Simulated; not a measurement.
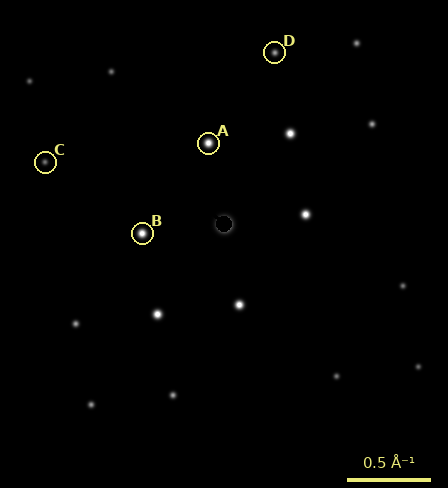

Computed electron diffraction pattern, 100 kV, single scattering only, B = 0.5 Å². The zone axis points towards the electron source and the pattern is seen from the source side.

The sample is CrB, space group Cmcm (No. 63), a = 2.96 Å, b = 7.81 Å, c = 2.94 Å. Structure: the input geometry of an electronic-structure calculation (not necessarily at equilibrium).

Spot A is indexed -1 -1 1 and spot B 1 -1 1.

Question: What are the indices of the remaining marked spots?

Answer: C = A + 2B = 1 -3 3 (d = 0.876 Å). D = 2A − B = -3 -1 1 (d = 0.929 Å).

Question: Which zone axis is this?

Answer: The cross product of A and B is parallel to [011]; every spot obeys hu + kv + lw = 0.

The calculation behind this (4 atoms in its input) needed 6.4 s on 2 threads (processor not recorded). The program was a development build.
